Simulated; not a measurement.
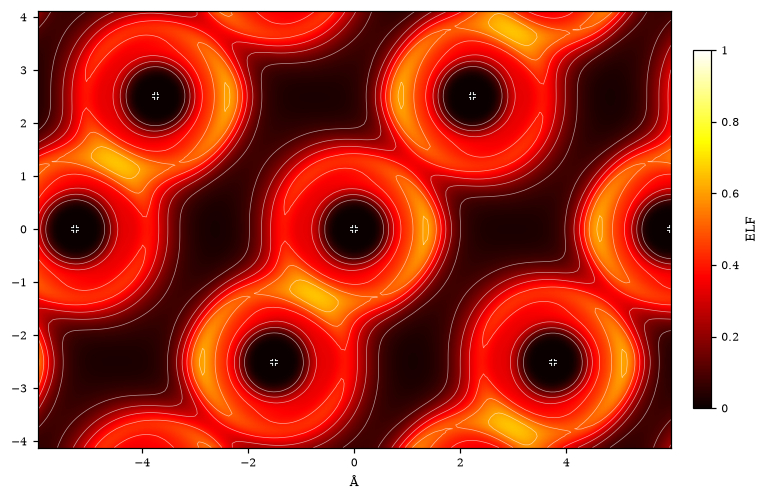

The ELF on a plane through atoms (crosses mark nuclei in the plane).

Method: DFT PBEsol, scalar-relativistic, plane waves, PAW.

Candidates:
A. Sb, a = 4.35 Å, b = 4.35 Å, c = 11.24 Å, α = 90.00°, β = 90.00°, γ = 120.00°. Space group R-3m; changed on purpose from its base cell (volume × 1.03, shape and atoms relaxed).
B. NbB2, a = 3.12 Å, b = 3.12 Å, c = 3.32 Å, α = 90.00°, β = 90.00°, γ = 120.00°. Space group P6/mmm; changed on purpose from its base cell (volume × 1.03, shape and atoms relaxed); computed pressure about −8 GPa in this cell; computed without spin polarisation.

> Which system is this?

Candidate A: Sb on the (110) plane of the conventional cell, which holds Sb. Sb–Sb (2.94 Å): the ELF peaks at about 0.65 between the atoms.

Time and hardware: of two timed runs behind this (PBEsol fixed-volume relaxation), the shorter needed 22 s of wall time and the longer 1.7 min, on one thread of Arm Neoverse V1 or Intel Xeon at 2.5 GHz (Skylake/Cascade Lake). Shared hosts; development build.
